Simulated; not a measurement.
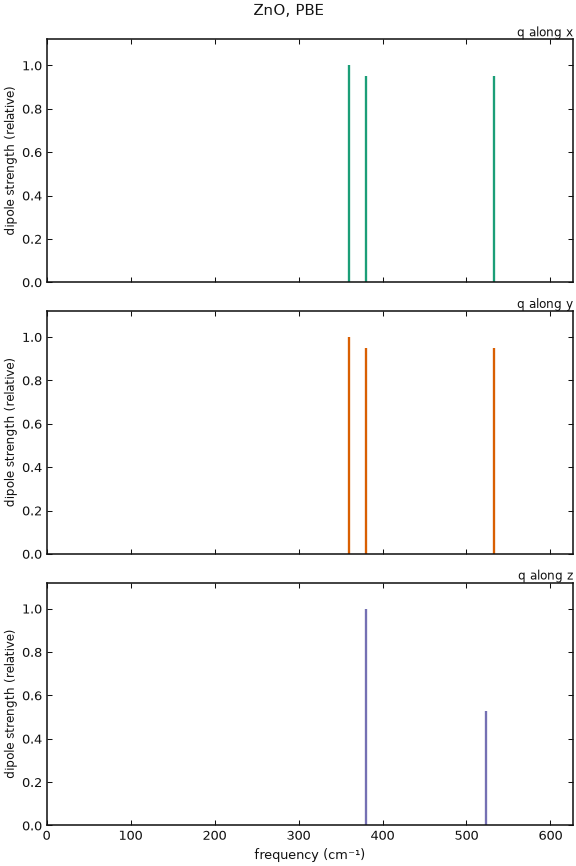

Figure. Polar optical modes, transverse and longitudinal, for each direction of approach to the zone centre for ZnO, space group P6_3mc (No. 186). Each panel is scaled to its strongest line.

Along x the polar lines lie at 359.8, 380.3, 532.9 cm⁻¹; along y the polar lines lie at 359.8, 380.3, 532.9 cm⁻¹; along z the polar lines lie at 380.3, 523.8 cm⁻¹ (lines above 2 % of the strongest).

Method: optical phonons of an insulator on the approach to the zone centre along x, y and z with the field of polar modes, imaginary frequencies are negative; plane waves with PAW datasets. Level: PBE, no spin polarisation.

- wave cutoff: 420 eV
- k mesh: 12×12×6
- occupations: fixed
- pressure: 3 GPa

The given structure:
```
Zn O
1.0
     3.25543    0.00000    0.00000
    -1.62771    2.81928    0.00000
     0.00000    0.00000    5.25456
Zn O
2 2
Cartesian
  0.0000 1.8795 0.0080
  1.6277 0.9398 2.6352
  0.0000 1.8795 1.9998
  1.6277 0.9398 4.6271
```

Note: response not fully shown to be converged on the k mesh.

Timing: the PBE phonon run behind this took 3.6 min of wall time on one thread of Intel Xeon Platinum 8488C (Sapphire Rapids), with a peak memory of 1.4 GiB. Command: `dft run input.yaml --threads 1 --pin off --max-ram 3072MiB --backend cpu --events-out ev --progress --plain --runs-dir out`. The host was shared with other jobs. The program was a development build.
